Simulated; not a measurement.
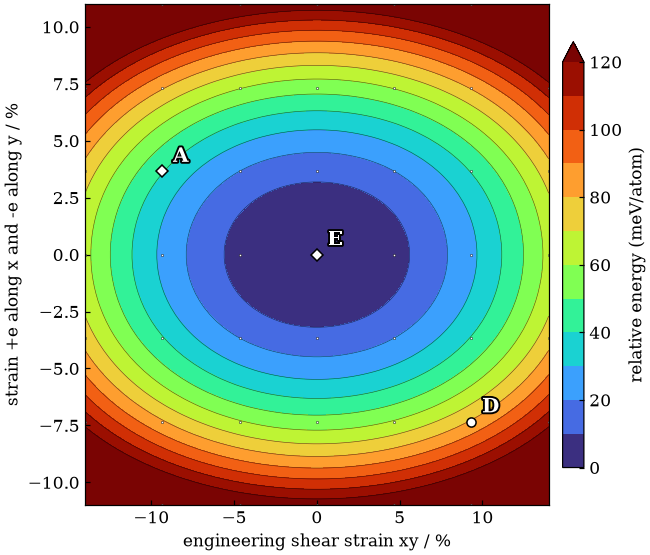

Sn2Pt (Fm-3m, No. 225; 3 atoms in the cell). The energy is mapped over two homogeneous strains (x, y and z along the cube axes). Coordinates scanned: (1) engineering shear strain xy; (2) strain +e along x and -e along y. Nothing is relaxed (fractional coordinates fixed). The grid has 7 × 7 points; 16 points were computed and 33 follow by symmetry. Points are written as (first, second). All energies are given in meV/atom relative to the lowest grid point. Computed with DFT PBEsol, scalar-relativistic, plane waves, PAW. Settings: cutoff 420 eV, k-mesh 10×10×10, gaussian smearing 0.15 eV, no spin polarisation.

In the figure: filled contours, dots at the grid points, one colour for all values above the top of the scale, lettered points. Between grid points the surface is interpolated.

Question: Is E the lowest point of the computed grid?

Answer: Yes. E, at (0.0 %, 0.0 %), has the lowest energy of the grid.

Question: What kind of point is each of A, D, E: minimum, saddle, maximum or slope?

Answer: A: on a slope; D: on a slope; E: minimum. (In these two coordinates alone; a stationary point may lie a little off the grid point.)

Cost: the run behind this (3 atoms in its input) took 11 min of wall time on one thread of Arm Neoverse N1. The command was `dft run input.yaml --threads 1 --pin off --max-ram 2048MiB --backend cpu --events-out ev --progress --plain --runs-dir out`. The host was shared, so the time is rough. The program was a development build.
